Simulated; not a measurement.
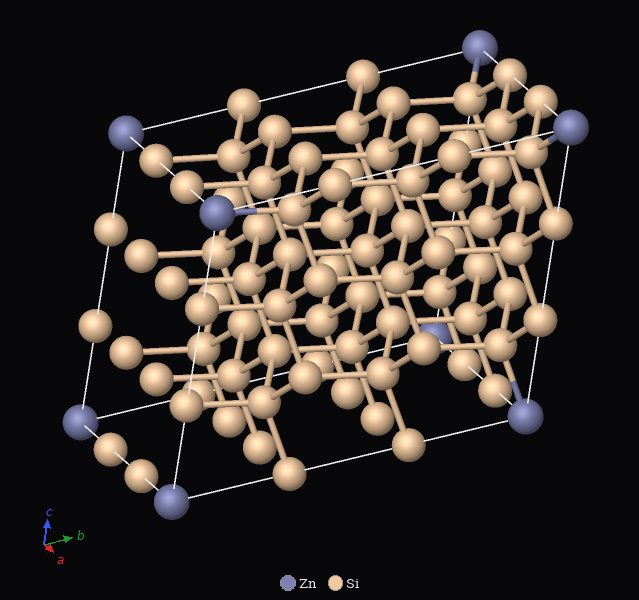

The image is a ball-and-stick drawing of a crystal, viewed slightly off an axis. Atoms at the boundary of the simulation cell (the box) are drawn once for each face, edge or corner they touch.

Explain the picture.

The structure is one of ZnSi$_{53}$. Cell content 1 Zn, 53 Si; Z = 1. Each Zn has four Si in a tetrahedral arrangement. The bonds build a three-dimensional framework.

Starting structure: a structure listed in the Materials Project, repeated into a supercell with a point defect put in. The atoms were relaxed in a fixed cell with the program, DFT PBE, scalar-relativistic, plane waves, PAW.

The PBE relaxation behind this (54 atoms in its input) took 1.7 min of wall time on 8 threads of AMD EPYC 9R45 (Zen 5), with a peak memory of 8.4 GiB. The host was shared, and the program was a development build.
